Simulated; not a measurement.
**Li3P: geometry relaxation**

- system: Li3P (P6₃/mmc, 8 atoms in the cell)
- method: DFT PBE+D3(BJ), scalar-relativistic, plane waves, PAW, no spin polarisation

The structure derives from an entry of the Crystallography Open Database. It belongs to a series of runs on one base structure; here: Na replaced by Li, relaxed. Figures and captions count atoms from 1; the log counts them from 0 in places.

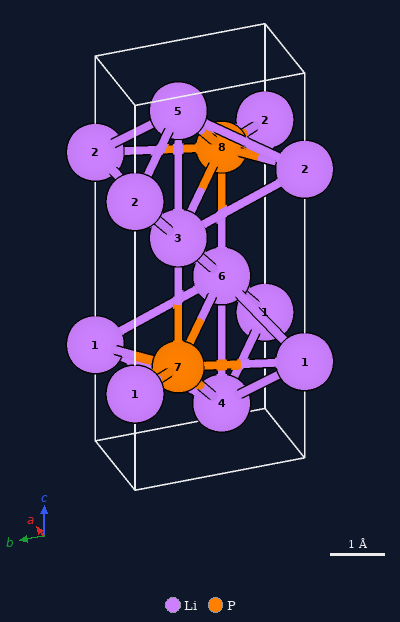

Figure 1. The structure as given in the input (ball-and-stick view of the cell of the calculation, seen at an oblique angle; atoms are numbered from 1 in the order of the input).

## Input
```yaml
crystal:
  lattice:
    - [4.1200610037, 0.0, 0.0]
    - [-2.0600305019, 3.5680774944, 0.0]
    - [0.0, 0.0, 7.3231560977]
  atoms:
    - { symbol: Li, position: [0.0, 0.0, 0.25] }
    - { symbol: Li, position: [0.0, 0.0, 0.75] }
    - { symbol: Li, position: [0.3333333333, 0.6666666667, 0.5846596944] }
    - { symbol: Li, position: [0.6666666667, 0.3333333333, 0.0846596944] }
    - { symbol: Li, position: [0.3333333333, 0.6666666667, 0.9153403056] }
    - { symbol: Li, position: [0.6666666667, 0.3333333333, 0.4153403056] }
    - { symbol: P, position: [0.3333333333, 0.6666666667, 0.25] }
    - { symbol: P, position: [0.6666666667, 0.3333333333, 0.75] }
basis:
  ecutwfc: 420
kpoints:
  mp_grid: { grid: [12, 12, 4] }
hamiltonian:
  xc: pbe
  dispersion: d3bj
scf:
  occupations: { method: gaussian, width: 0.02 }
output:
  forces: true
  stress: true
  eigenvalues: true
relax:
  adjacent_minimum: "off"
  f_tol: 0.025
  max_steps: 70
  cell: { stress_tol: 0.12 }
```

Launch command:
```bash
dft run input.yaml --threads 2 --pin off --max-ram 5120MiB --backend cpu --events-out ev --progress --plain --runs-dir out
```

## The program's output
```
Engine: dft, x86_64-unknown-linux-gnu
Pseudopotentials: kind: paw
Pseudopotential: Li, paw, valence charge 3, recommended cutoff 420 eV (normal), Li.paw
Pseudopotential: P, paw, valence charge 5, recommended cutoff 420 eV (normal), P.paw
Functional definition: PBE
  parameter kappa = 0.804
  parameter beta = 0.06672455060314922
  exchange = pbe_x(kappa = kappa, mu = beta*pi^2/3)
  correlation = pbe_c(beta = beta)
Crystal: 8 atoms, lattice volume = 107.655 Å³
Basis set: ecut = 420 eV, 2065 PW (Γ), exchange–correlation on 60×60×100 points (8 copies of the dense FFT grid, shifted against one another)
Bands: 22, of which v1, the nominal top of the filled ones, is band 14 counted from 1 (13 counted from 0)
Symmetry: 24 space group operations
Space group: P63/mmc (ITA 194), of the structure as read, at distance tolerance 4.8e-5 Å
k-points: 57 of 576
Non-local potential: Li, projectors of the file, l = 0: 3, l = 1: 2, l = 2: 1
Non-local potential: P, projectors of the file, l = 0: 2, l = 1: 2, l = 2: 2
PAW form: soft (Blöchl's): semilocal exchange-correlation on the pseudo side does not see the compensation charge
PAW one-centre angular grid: Li, 110 points (default); XC on 64 Gauss nodes
PAW one-centre angular grid: P, 110 points (default); XC on 64 Gauss nodes
Initial density: superposition of atomic densities (neutral atoms: chi_scale 0, normalization atom), corrected by the library's trained network
Initial wavefunctions: pseudopotential atomic-orbital guess
Functional: x = pbe(κ = 0.804, μ = 0.2195149727645171), c = pbe(β = 0.06672455060314922)
SCF iter   1: F=—  HF=-2747.566810 eV  |F-HF|=—  |Δ(HF+E_count)|=         —  Δρ=8.47e-4  dr2=1.12e-3  ethr=1.77e-3  ⟨swp⟩=7.5  Hψ=7476  notcnv=0  defer=1
preconditioner: auto → Resta (q_TF=auto, 2.180 Å⁻¹)  ε∞=3.8  [insulator: Δε(μ)=0.570 eV  Ē_g=8.539 eV  σ=0.020 eV  W_gap=1.00  n_scr=22 (ndim 8)  ℏωp=14.3 eV  f_vac=0.000  D(μ)=0.00/eV (n_scr^D=0)  ε∞_Penn≈3.8]
SCF iter   2: F=—  HF=-2747.566105 eV  |F-HF|=—  |Δ(HF+E_count)|=   7.05e-4  Δρ=4.41e-4  dr2=2.44e-4  ethr=3.99e-6  ⟨swp⟩=2.7  Hψ=2373  notcnv=0  defer=102
SCF iter   3: F=—  HF=-2747.566098 eV  |F-HF|=—  |Δ(HF+E_count)|=   6.37e-6  Δρ=9.28e-5  dr2=1.02e-5  ethr=8.71e-7  ⟨swp⟩=2.5  Hψ=1538  notcnv=0  defer=102
SCF iter   4: F=—  HF=-2747.566000 eV  |F-HF|=—  |Δ(HF+E_count)|=   9.82e-5  Δρ=1.46e-5  dr2=2.15e-7  ethr=3.65e-8  ⟨swp⟩=2.6  Hψ=1750  notcnv=0  defer=102
iter 5 did not close the SCF: its close was put off for the readings that it lacked (scf_convergence_deferred on its scf_iter line)
SCF iter   5: F=-2747.566000 eV  HF=-2747.566000 eV  |F-HF|=5.30e-9  |Δ(HF+E_count)|=   1.24e-7  Δρ=2.34e-6  dr2=7.31e-9  ethr=7.67e-10  ⟨swp⟩=2.6  Hψ=1773  notcnv=0  defer=102
SCF iter   6: F=-2747.566000 eV  HF=-2747.566000 eV  |F-HF|=6.88e-10  |Δ(HF+E_count)|=   5.77e-9  Δρ=6.99e-7  dr2=7.58e-10  ethr=2.61e-11  ⟨swp⟩=6.7  Hψ=5977  notcnv=0
SCF 1 converged in 6 iterations: F = -2747.566000 eV  dr2 = 7.58e-10
  greatest PAW one-centre occupation: 1.000 electrons in one spin orbital (limit 2), on the Li atom at site 1 (counted from 0), in its partial waves of l = 0
relax step   1: F+E_penalty+E_count = -2747.56600043 eV  Δ(F+E_penalty+E_count) = +0.000e0 eV  max|allowed force component| = 2.099e-3 eV/Å  Δτ_max = 0.0000 Å  P = +0.017 GPa  Ω = 107.655 Å³  (6 SCF iters, dr2 threshold 1.00e-7 eV, accepted)
Crystal: 8 atoms, lattice volume = 107.690 Å³
Initial density: handed on by an earlier stage of this run
Initial wavefunctions: those handed on with the density
iter 1 solved again at ethr=8.66e-9 eV; its pass at ethr=3.10e-3 eV (dr2=2.42e-6 eV) is discarded
SCF iter   1: F=—  HF=-2747.566156 eV  |F-HF|=—  |Δ(HF+E_count)|=         —  Δρ=5.80e-5  dr2=4.11e-6  ethr=8.66e-9  ⟨swp⟩=2.8  Hψ=7326  notcnv=0
preconditioner: auto → Resta (q_TF=auto, 2.180 Å⁻¹)  ε∞=3.8  [insulator: Δε(μ)=0.578 eV  Ē_g=8.544 eV  σ=0.020 eV  W_gap=1.00  n_scr=22 (ndim 8)  ℏωp=14.3 eV  f_vac=0.000  D(μ)=0.00/eV (n_scr^D=0)  ε∞_Penn≈3.8]
SCF iter   2: F=—  HF=-2747.566052 eV  |F-HF|=—  |Δ(HF+E_count)|=   1.04e-4  Δρ=3.02e-5  dr2=1.22e-6  ethr=8.66e-9  ⟨swp⟩=2.0  Hψ=1996  notcnv=0
SCF iter   3: F=-2747.566051 eV  HF=-2747.566051 eV  |F-HF|=5.39e-9  |Δ(HF+E_count)|=   2.74e-7  Δρ=4.41e-6  dr2=3.14e-8  ethr=1.59e-10  ⟨swp⟩=4.7  Hψ=5846  notcnv=0
SCF 2 converged in 3 iterations: F = -2747.566051 eV  dr2 = 3.14e-8
relax step   2: F+E_penalty+E_count = -2747.56605141 eV  Δ(F+E_penalty+E_count) = -5.098e-5 eV  max|allowed force component| = 3.362e-3 eV/Å  Δτ_max = 0.0008 Å  P = +0.009 GPa  Ω = 107.690 Å³  energy of the carried Pulay correction = -1.498e-6 eV  (3 SCF iters, dr2 threshold 4.44e-8 eV, accepted)
Initial wavefunctions: pseudopotential atomic-orbital guess (no wavefunctions were taken with the density)
iter 1 solved again at ethr=1.50e-8 eV; its pass at ethr=3.10e-3 eV (dr2=4.19e-6 eV) is discarded
SCF iter   1: F=—  HF=-2747.566158 eV  |F-HF|=—  |Δ(HF+E_count)|=         —  Δρ=7.30e-6  dr2=6.52e-8  ethr=1.50e-8  ⟨swp⟩=4.6  Hψ=11208  notcnv=0
SCF iter   2: F=—  HF=-2747.566054 eV  |F-HF|=—  |Δ(HF+E_count)|=   1.04e-4  Δρ=2.18e-6  dr2=8.57e-9  ethr=2.33e-10  ⟨swp⟩=2.5  Hψ=2104  notcnv=0
SCF iter   3: F=—  HF=-2747.566054 eV  |F-HF|=—  |Δ(HF+E_count)|=  4.23e-10  Δρ=1.20e-6  dr2=2.73e-9  ethr=3.06e-11  ⟨swp⟩=1.4  Hψ=1286  notcnv=0
SCF iter   4: F=-2747.566054 eV  HF=-2747.566054 eV  |F-HF|=3.41e-11  |Δ(HF+E_count)|=  2.31e-10  Δρ=2.42e-7  dr2=5.84e-11  ethr=1.65e-12  ⟨swp⟩=4.1  Hψ=5477  notcnv=0
SCF 3 converged in 4 iterations: F = -2747.566054 eV  dr2 = 5.84e-11
relax step   3: F+E_penalty+E_count = -2747.56605366 eV  Δ(F+E_penalty+E_count) = -2.251e-6 eV  max|allowed force component| = 3.351e-3 eV/Å  Δτ_max = 0.0000 Å  P = +0.009 GPa  Ω = 107.690 Å³  stress off target by 1.60e-2 GPa  SCF on the basis re-selected at this cell (its energy is not comparable with the rows above)  (4 SCF iters)
```

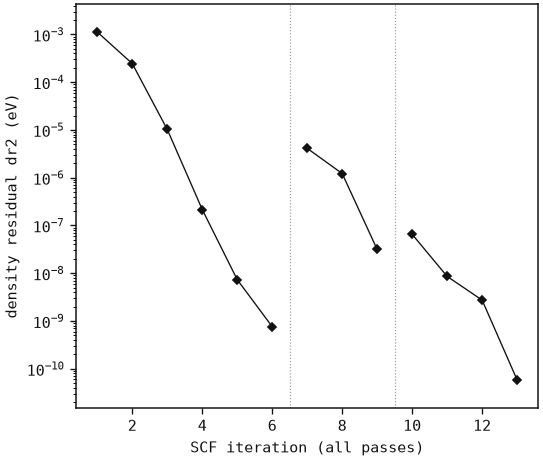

Figure 2. Convergence of the self-consistent field: density residual dr2 against the SCF iteration. The dotted lines part the SCF passes of the relaxation: geometry steps, rejected trials and re-solves on a re-selected basis. The passes take 6, 3 and 4 iterations.

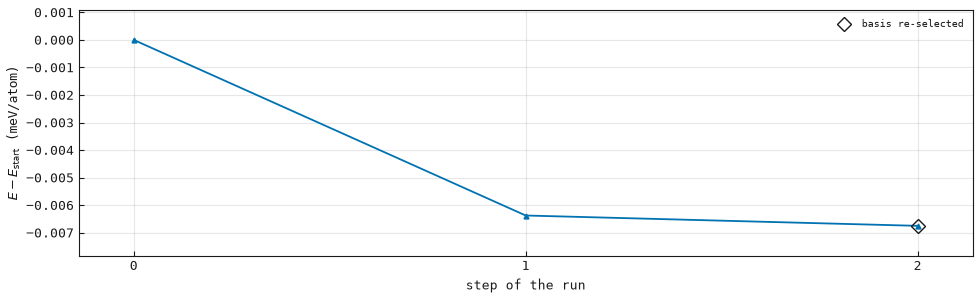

Figure 3. Progress of the relaxation, step by step (the first geometry is step 0 here and step 1 in the log). The atoms keep their places relative to the cell (all moves are under 0.005 Å). The space group stays P6_3/mmc (No. 194). After 1 geometry step the energy has fallen by next to nothing (0.0 meV per atom). The largest force component goes from 0.0021 to 0.0034 eV/Å. The pressure goes from 0.02 to 0.01 GPa. A last SCF at the same geometry on a re-selected plane-wave basis shifts the energy by next to nothing (0.0 meV per atom). (Atoms are counted from 1 in the order of the input.)

```
basis re-selected at this cell: Δ(F+E_penalty+E_count) = -2.251e-6 eV, ΔP = +0.000 GPa vs the last step (what re-selecting the basis moved, of the pressure what is left beyond the Pulay correction that the steps carried, after the strain that the cell walked since its last selection, with what the two solves' SCF thresholds leave and, on support functions, any second-order correction that the steps lacked; it is no measure of the basis error at this ecutwfc). This SCF's stress stands 1.60e-2 GPa from its target on what of the cell is left free (relax.cell.stress_tol is 1.20e-1 GPa) and its largest allowed force component is 3.35e-3 eV/Å (relax.f_tol is 2.50e-2 eV/Å): within both
SCF converged after 4 iterations
Free energy (F): -2747.566054 eV
Harris-Foulkes:  -2747.566054 eV  (|F-HF|=3.41e-11)
Internal energy: -2747.566054 eV  (E = F + TS)
E sigma→0 (E₀):  -2747.566054 eV
Fermi energy:    4.190881 eV
--- Per-component energies (eV) ---
  E_band       = -491.100269
  E_kinetic    = 278.854498
  E_local      = -813.209369  (includes V_loc(G=0)·N_el)
  E_nonlocal   = -130.317994
  E_hartree    = 237.616600
  E_xc         = -191.593893
  E_vxc        = -210.103506  (∫ρ·V_xc dr)
  E_paw        = -1265.259359  (= ΣΔE_a)
  E_vpaw       = -91.557202  (= ΣTr[D̂ρ^β])
  E_aug_tail   = 0.000098  (compensation charges beyond the density's cutoff)
  E_ewald      = -861.224518
  E_disp       = -2.432118  (pairwise vdW)
  E_smearing   = -0.000000  (= −TS)
  E_closure    = 0.000000  (closes the sum)
  Σ components = -2747.566054   (vs F -2747.566054, Δ=0.00e0)
--- Forces (eV/Å), atoms counted from 1 ---
  atom   1  Li    -0.00000000     0.00000000    -0.00000000
  atom   2  Li     0.00000000    -0.00000000     0.00000000
  atom   3  Li    -0.00000000     0.00000000     0.00335128
  atom   4  Li     0.00000000    -0.00000000     0.00335128
  atom   5  Li    -0.00000000     0.00000000    -0.00335128
  atom   6  Li     0.00000000    -0.00000000    -0.00335128
  atom   7  P     -0.00000000     0.00000000     0.00000000
  atom   8  P      0.00000000    -0.00000000    -0.00000000
  max |Σ_I F_I| component: 9.25e-18 eV/Å
--- Stress (GPa, compression-positive) ---
        0.006187       0.000000      -0.000000
       -0.000000       0.006187       0.000000
       -0.000000       0.000000       0.015985
  P = ⅓ Tr σ = 0.0095 GPa (0.095 kbar)
--- Band table (eV; the first three rows and the last of 57) ---
  k-point 0: bands = ["-41.4509", "-41.4143", "-41.4114", "-41.3755", "-41.0988", "-41.0985", "-5.6090", "-5.1740", "0.3664", "3.3074", "3.4421", "3.4421", "3.9019", "3.9019", "6.6201", "7.8400", "7.8400", "7.9396", "8.2149", "8.2149", "8.6660", "9.7697"]
  k-point 1: bands = ["-41.4480", "-41.4274", "-41.3984", "-41.3783", "-41.0987", "-41.0986", "-5.5536", "-5.2477", "0.6693", "2.6067", "3.5079", "3.5079", "3.8345", "3.8345", "7.4016", "7.7361", "7.7361", "8.0275", "8.0275", "8.1640", "8.4708", "10.0561"]
  k-point 2: bands = ["-41.4397", "-41.4397", "-41.3864", "-41.3864", "-41.0987", "-41.0987", "-5.4096", "-5.4096", "1.4945", "1.4945", "3.6702", "3.6702", "3.6702", "3.6702", "7.7621", "7.7621", "7.7621", "7.7621", "8.0824", "8.0824", "9.2876", "9.2876"]
  k-point 56: bands = ["-41.4281", "-41.4281", "-41.3946", "-41.3946", "-41.1008", "-41.1008", "-4.8801", "-4.8801", "1.0016", "1.0016", "1.4374", "1.4374", "2.5880", "2.5880", "6.5532", "6.5532", "8.1195", "8.1195", "10.7944", "10.7944", "11.1913", "11.1913"]
--- Relaxed structure (2 steps of the walk, 2 accepted, 1 SCFs on fresh bases) ---
  F+E_penalty+E_count = -2747.56605366 eV   max|allowed force component| = 3.351e-3 eV/Å   (the final SCF, on the basis selected at the relaxed cell)
  cell:  # Å, volume = 107.6904 Å³
    - [4.118785551380492, 2.8858475454394925e-11, 0.0]
    - [-2.059392775715238, 3.5669729202213736, 0.0]
    - [0.0, 0.0, 7.330070262132838]
  atoms:
    - { symbol: Li, position: [3.465607225268188e-34, -4.599263355083091e-34, 0.25000000000000006] }
    - { symbol: Li, position: [-3.96195026670797e-34, 5.47638448392401e-34, 0.7500000000000001] }
    - { symbol: Li, position: [0.33333333333333326, 0.6666666666666666, 0.5845523275247281] }
    - { symbol: Li, position: [0.6666666666666667, 0.33333333333333337, 0.084552327524728] }
    - { symbol: Li, position: [0.33333333333333326, 0.6666666666666666, 0.9154476724752721] }
    - { symbol: Li, position: [0.6666666666666667, 0.33333333333333337, 0.4154476724752721] }
    - { symbol: P, position: [0.33333333333333326, 0.6666666666666666, 0.25000000000000006] }
    - { symbol: P, position: [0.6666666666666667, 0.33333333333333337, 0.7500000000000001] }
```

## Trajectory as extended XYZ (Å, eV, eV/Å), 3 frames, from step=1 to step=3
```
8
Lattice="4.1201 0.0000 0.0000 -2.0600 3.5681 0.0000 0.0000 0.0000 7.3232" Properties=species:S:1:pos:R:3:forces:R:3 step=1 energy=-2747.56600 pressure_GPa=0.02
Li    0.0000    0.0000    1.8308    0.0000   0.0000   0.0000
Li    0.0000    0.0000    5.4924    0.0000   0.0000   0.0000
Li    0.0000    2.3787    4.2816    0.0000   0.0000  -0.0021
Li    2.0600    1.1894    0.6200    0.0000   0.0000  -0.0021
Li    0.0000    2.3787    6.7032    0.0000   0.0000   0.0021
Li    2.0600    1.1894    3.0416    0.0000   0.0000   0.0021
P     0.0000    2.3787    1.8308    0.0000   0.0000   0.0000
P     2.0600    1.1894    5.4924    0.0000   0.0000   0.0000
8
Lattice="4.1188 0.0000 0.0000 -2.0594 3.5670 0.0000 0.0000 0.0000 7.3301" Properties=species:S:1:pos:R:3:forces:R:3 step=2 energy=-2747.56605 pressure_GPa=0.01
Li    0.0000    0.0000    1.8325    0.0000   0.0000   0.0000
Li    0.0000    0.0000    5.4976    0.0000   0.0000   0.0000
Li    0.0000    2.3780    4.2848    0.0000   0.0000   0.0034
Li    2.0594    1.1890    0.6198    0.0000   0.0000   0.0034
Li    0.0000    2.3780    6.7103    0.0000   0.0000  -0.0034
Li    2.0594    1.1890    3.0453    0.0000   0.0000  -0.0034
P     0.0000    2.3780    1.8325    0.0000   0.0000   0.0000
P     2.0594    1.1890    5.4976    0.0000   0.0000   0.0000
8
Lattice="4.1188 0.0000 0.0000 -2.0594 3.5670 0.0000 0.0000 0.0000 7.3301" Properties=species:S:1:pos:R:3:forces:R:3 step=3 energy=-2747.56605 pressure_GPa=0.01
Li    0.0000    0.0000    1.8325    0.0000   0.0000   0.0000
Li    0.0000    0.0000    5.4976    0.0000   0.0000   0.0000
Li    0.0000    2.3780    4.2848    0.0000   0.0000   0.0034
Li    2.0594    1.1890    0.6198    0.0000   0.0000   0.0034
Li    0.0000    2.3780    6.7103    0.0000   0.0000  -0.0034
Li    2.0594    1.1890    3.0453    0.0000   0.0000  -0.0034
P     0.0000    2.3780    1.8325    0.0000   0.0000   0.0000
P     2.0594    1.1890    5.4976    0.0000   0.0000   0.0000
```

## Results in brief

```csv
quantity,value
outcome,converged
space group (tolerance 0.01 Å),P6₃/mmc (194)
electrons treated,28
free energy,−2747.5661 eV
Fermi energy,4.191 eV
gap on the k-point mesh,0.58 eV
pressure,0.01 GPa
final volume,107.69 Å³
largest force (length of the vector) at the end,0.003 eV/Å
final cell,"a = 4.119 Å, b = 4.119 Å, c = 7.330 Å, α = 90.00°, β = 90.00°, γ = 120.00°"
hardware,"2 threads of Intel Xeon @ 2.60GHz (Ice Lake), 24 GiB of memory available, shared host"
wall time,9.9 s (CPU time 19 s)
peak memory,0.51 GiB
```
